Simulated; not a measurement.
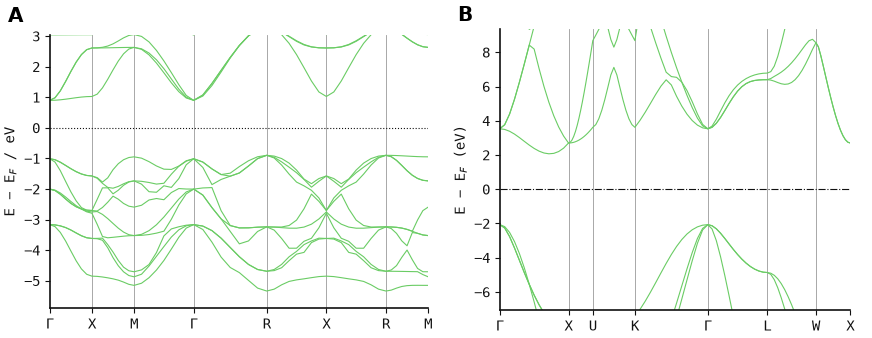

Two computed band structures (energies from the Fermi level, put mid-gap where there is a gap).

Q: Match each plot to its system.
1. BaTiO₃, space group Pm-3m, 5 atoms in the cell; PBE, the program
2. C, space group Fd-3m, 2 atoms in the cell; PBE, the program

A: A is 1 (BaTiO₃: gap 1.8 eV, path Γ–X–M–Γ–R–X–R–M); B is 2 (C: gap 4.1 eV, path Γ–X–U–K–Γ–L–W–X).

Cost: of two timed runs behind this, the shorter needed 12 s of wall time and the longer 27 s, on 1 to 2 threads of Arm Neoverse V1 or Intel Xeon Platinum 8488C (Sapphire Rapids). Shared hosts; development build.
